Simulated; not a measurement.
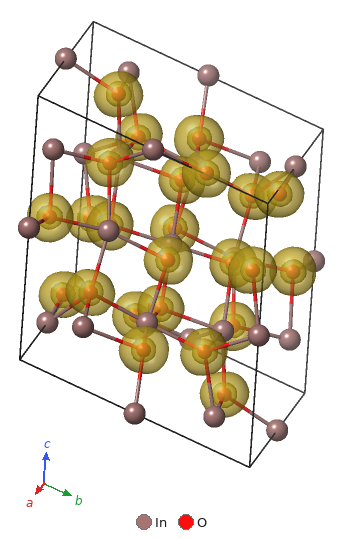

The picture shows: In₂O₃. Isosurface of the electron localisation function at 0.75 (yellow), seen slightly off an axis. Only the valence region is drawn (cores and ρ < 0.01 e/Å³ removed). Sticks mark near contacts.

Space group Ia-3.

Computed with DFT PBE0, scalar-relativistic, plane waves, PAW.

Core electrons are frozen (PAW), and the valence fields are smoothed inside the atomic spheres.

```
In O
1.0
    -5.05850    5.05850    5.05850
     5.05850   -5.05850    5.05850
     5.05850    5.05850   -5.05850
In O
16 24
Direct
  0.50000 0.50000 0.50000
  0.50000 0.00000 0.00000
  0.00000 0.50000 0.00000
  0.00000 0.00000 0.50000
  0.25000 0.71630 0.46630
  0.75000 0.78370 0.03370
  0.46630 0.25000 0.71630
  0.03370 0.75000 0.78370
  0.71630 0.46630 0.25000
  0.78370 0.03370 0.75000
  0.75000 0.28370 0.53370
  0.25000 0.21630 0.96630
  0.53370 0.75000 0.28370
  0.96630 0.25000 0.21630
  0.28370 0.53370 0.75000
  0.21630 0.96630 0.25000
  0.53540 0.77080 0.54700
  0.72380 0.98840 0.95300
  0.96460 0.51160 0.23540
  0.77620 0.72920 0.26460
  0.54700 0.53540 0.77080
  0.95300 0.72380 0.98840
  0.23540 0.96460 0.51160
  0.26460 0.77620 0.72920
  0.77080 0.54700 0.53540
  0.98840 0.95300 0.72380
  0.51160 0.23540 0.96460
  0.72920 0.26460 0.77620
  0.46460 0.22920 0.45300
  0.27620 0.01160 0.04700
  0.03540 0.48840 0.76460
  0.22380 0.27080 0.73540
  0.45300 0.46460 0.22920
  0.04700 0.27620 0.01160
  0.76460 0.03540 0.48840
  0.73540 0.22380 0.27080
  0.22920 0.45300 0.46460
  0.01160 0.04700 0.27620
  0.48840 0.76460 0.03540
  0.27080 0.73540 0.22380
```

Describe the localisation domains.

At this value the surface marks out 24 regions wrapped around O (the valence shell of each), counted in one cell of 40 atoms. Regions shared between cells count once.

Values along some short contacts:
In–O (2.13 Å): the ELF peaks at about 0.85 in the valence shell of O, 0.6 Å from its nucleus, and is about 0.15 at the midpoint; no localised pair shows between them. In–O (2.19 Å): the ELF peaks at about 0.85 in the valence shell of O, 0.6 Å from its nucleus, and is about 0.15 at the midpoint: no shared electron pair shows on this line.

Run time: the PBE0 single point behind this (40 atoms in its input) took 6.6 min (wall time) on 8 threads of Intel Xeon Platinum 8259CL (Skylake/Cascade Lake), with a peak memory of 5.8 GiB. The command was `dft run input.yaml --threads 8 --pin off --max-ram 49152MiB --backend cpu --events-out ev --progress --plain --runs-dir out`. The host was shared, so the time is rough. The program was a development build.
